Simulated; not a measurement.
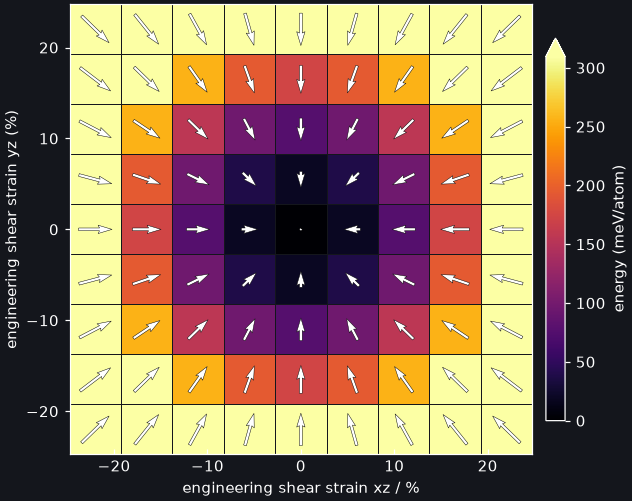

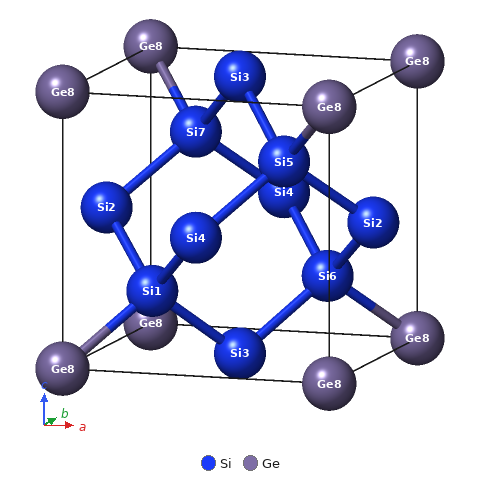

Energy landscape of Si₇Ge (P-43m, No. 215; 8 atoms in the cell). The energy is mapped over two homogeneous strains (x, y and z along the cube axes). First axis: engineering shear strain xz. Second axis: engineering shear strain yz. Nothing is relaxed (fractional coordinates fixed). Grid: 9 × 9 points; 15 points were computed and 66 follow by symmetry. Points are written as (first, second). Energies: meV/atom, counted from the lowest grid point. The band gap closes in part of the range. The calculation used an electronic-structure code, DFT PBE, scalar-relativistic, plane waves, PAW. Settings: cutoff 420 eV, k-mesh 6×6×6, gaussian smearing 0.05 eV, no spin polarisation.

The picture shows one coloured cell a grid point, arrows along the force (downhill), their lengths compressed, one colour for all values above the top of the scale. The second picture is the structure at the lowest point

**Summarise what can be read from the map.**

The lowest grid point is at (0.0 %, 0.0 %). No other kind of well shows on this grid. The highest grid point, (−22.0 %, −22.0 %), lies 665 meV/atom above the lowest. Round the minimum the contours are nearly round: the two directions are equally stiff and uncoupled.

Each point was launched as `dft run input.yaml --threads 2 --pin off --max-ram 4096MiB --backend cpu --events-out ev --progress --plain --runs-dir out`. Time for the 15 points that were run: 2.6 min on 2 threads of Intel(R) Xeon(R) 6975P-C (Granite Rapids), with other jobs on the host.

PAW datasets: the set soft_1.
